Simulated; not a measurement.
Sn₁₂H₆C₅ (slab)

The calculation's input:

```
crystal:
  lattice:
    - [6.8363002956, 0.0, 0.0]
    - [0.6307727704, 6.8071379774, 0.0]
    - [0.0, 0.0, 26.6412862631]
  atoms:
    - { symbol: Sn, position: [0.25, 0.75, 0.3002858015] }
    - { symbol: Sn, position: [0.25, 0.25, 0.3002858015] }
    - { symbol: Sn, position: [0.75, 0.75, 0.3002858015] }
    - { symbol: Sn, position: [0.75, 0.25, 0.3002858015] }
    - { symbol: Sn, position: [0.5, 0.5, 0.3804677772] }
    - { symbol: Sn, position: [0.5, 0.0, 0.3804677772] }
    - { symbol: Sn, position: [0.0, 0.5, 0.3804677772] }
    - { symbol: Sn, position: [0.0, 0.0, 0.3804677772] }
    - { symbol: Sn, position: [0.75, 0.25, 0.4606022978] }
    - { symbol: Sn, position: [0.75, 0.75, 0.4606022978] }
    - { symbol: Sn, position: [0.25, 0.25, 0.4606022978] }
    - { symbol: Sn, position: [0.25, 0.75, 0.4606022978] }
    - { symbol: C, position: [0.6557682454, 1.0473832557, 0.5723236303] }
    - { symbol: C, position: [0.6172435635, 0.9870532077, 0.6250050206] }
    - { symbol: C, position: [0.7535894377, 0.849665873, 0.64000805] }
    - { symbol: C, position: [0.8926496475, 0.8068216053, 0.5994732204] }
    - { symbol: C, position: [0.8385212571, 0.9188677953, 0.560507384] }
    - { symbol: H, position: [0.6828773742, 1.2048993995, 0.5705894798] }
    - { symbol: H, position: [0.5336926925, 1.0142514768, 0.5471446659] }
    - { symbol: H, position: [0.4953814623, 1.046481138, 0.6479618702] }
    - { symbol: H, position: [0.7593189961, 0.7811688479, 0.6766466713] }
    - { symbol: H, position: [1.0202150685, 0.7007620309, 0.6005992921] }
    - { symbol: H, position: [0.9166666667, 0.9166666667, 0.5251637452] }
basis:
  ecutwfc: 420
kpoints:
  mp_grid: { grid: [3, 3, 1] }
hamiltonian:
  xc: pbe
  dispersion: d3bj
scf:
  occupations: { method: gaussian, width: 0.1 }
output:
  forces: true
  eigenvalues: true
  write_density: true
  write_potential: true
  elf: true
  volumetric_format: npy
relax:
  adjacent_minimum: "off"
  f_tol: 0.04
  max_steps: 100
  constraints: [{ sites: [0, 1, 2, 3] }]
efield:
  axis: 3
  dipole_correction: true
  ramp_width: 0.04
```

Command:

```sh
dft run input.yaml --threads 4 --pin off --max-ram 10240MiB --backend cpu --events-out ev --progress --plain --runs-dir out
```

The fields are those of the run's last geometry, not of the input's.

Level of theory: DFT PBE+D3(BJ), scalar-relativistic, plane waves, PAW.

Predict the valence pseudo-density and electron localisation function between the atoms.

Answer. C–H (1.09 Å): the density is about 2 e/Å³ at the midpoint; the ELF climbs to about 1 towards the hydrogen, as it does in any bond to H: a covalent bond by its length.

Metal or insulator at this level of theory?

Answer. It has no gap at the Fermi level in this calculation.

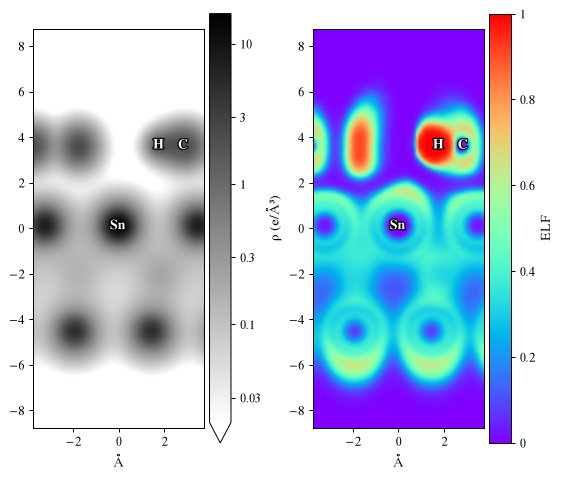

Computed valence pseudo-density and electron localisation function on the (010) plane of the calculation cell, a cut from vacuum to vacuum, in this order. Atoms just off the plane (Sn, 0.4 Å away and C, 0.6 Å away) can leave unmarked features too.

The density is the valence pseudo-density of a PAW calculation; it isn't the true density close to the nuclei.

Time and hardware: the PBE+D3(BJ) relaxation behind this (23 atoms in its input) needed 7.3 min of wall time on 4 threads of AMD EPYC 9R45 (Zen 5), with a peak memory of 3.1 GiB. The host was shared with other jobs. The program was a development build.
